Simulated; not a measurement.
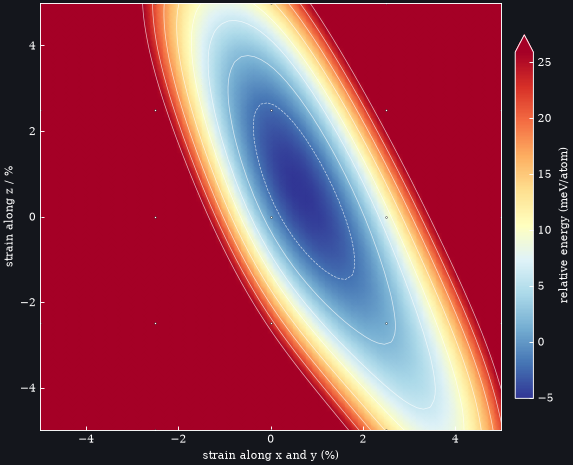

Pt (Fm-3m, No. 225; 1 atom in the cell). The cell is strained homogeneously, by one strain along x and y and another along z, with fractional coordinates fixed (x, y and z along the cube axes). First axis: strain along x and y. Second axis: strain along z. The grid has 5 × 5 points. All energies are given in meV/atom relative to the unstrained cell. The reference cell is the one listed in the database, not relaxed at this level. Level of theory: DFT r2SCAN, scalar-relativistic, plane waves, PAW. Settings: cutoff 500 eV, k-mesh 20×20×20, gaussian smearing 0.15 eV, no spin polarisation.

The picture shows a smooth colour map with a few white contour lines, dots at the grid points, one colour for all values above the top of the scale. Between grid points the surface is interpolated.

> Estimate the clamped-ion elastic constants that this map fixes.

With the cell volume of 15.0 Å³, the curvatures of the interpolated surface at its minimum give C₁₁ + C₂₂ + 2C₁₂ ≈ 1100 GPa, C₃₃ ≈ 330 GPa and C₁₃ + C₂₃ ≈ 490 GPa (clamped ions, Cartesian axes of the cell). A stretch of 1 % along z with free sides (kept equal in x and y) would change the in-plane lengths by about −0.42 %.
